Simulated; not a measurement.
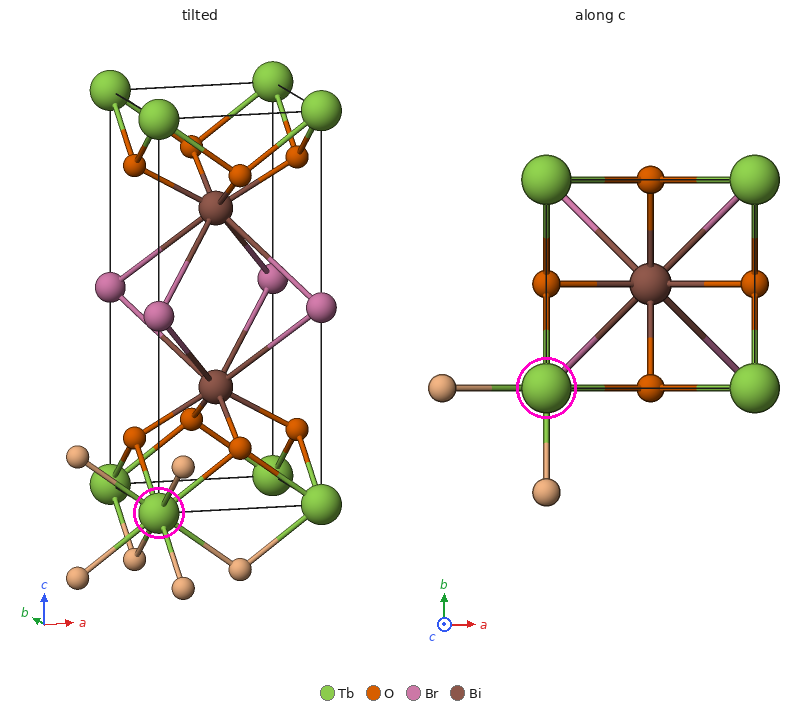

Ball-and-stick representation of a periodic structure, projected slightly off an axis and along the c axis. Atoms at the boundary of the conventional unit cell (the box) are drawn once for each face, edge or corner they touch. The neighbours of the ringed atom that lie outside the box are added in fainter colours.

Cell constants: a = 3.88 Å, b = 3.88 Å, c = 9.16 Å, α = 90.00°, β = 90.00°, γ = 90.00°.

Question: Determine the stoichiometry.

Answer: TbBi2BrO4. The cell holds 1 Tb, 2 Bi, 1 Br, 4 O, counting shared atoms by their share.

Question: Give the element and the coordination of the marked atom.

Answer: It is the only terbium atom in the cell, bonded to eight O in a cubic arrangement at about 2.4 Å.

Question: Assign the space group.

Answer: P4/mmm (No. 123), with Tb on 1a, O on 4i, Br on 1b and Bi on 2h.

Provenance: a structure as deposited in the Crystallography Open Database. It was run through an electronic-structure code as a DFT input.

At this level of theory the cell isn't at rest (compressed, at 4 GPa), so its distances can differ from those at equilibrium, the more so the softer the solid.

The run behind this (8 atoms in its input) took 7.8 s (wall time) on 2 threads (processor not recorded). The program was a development build.
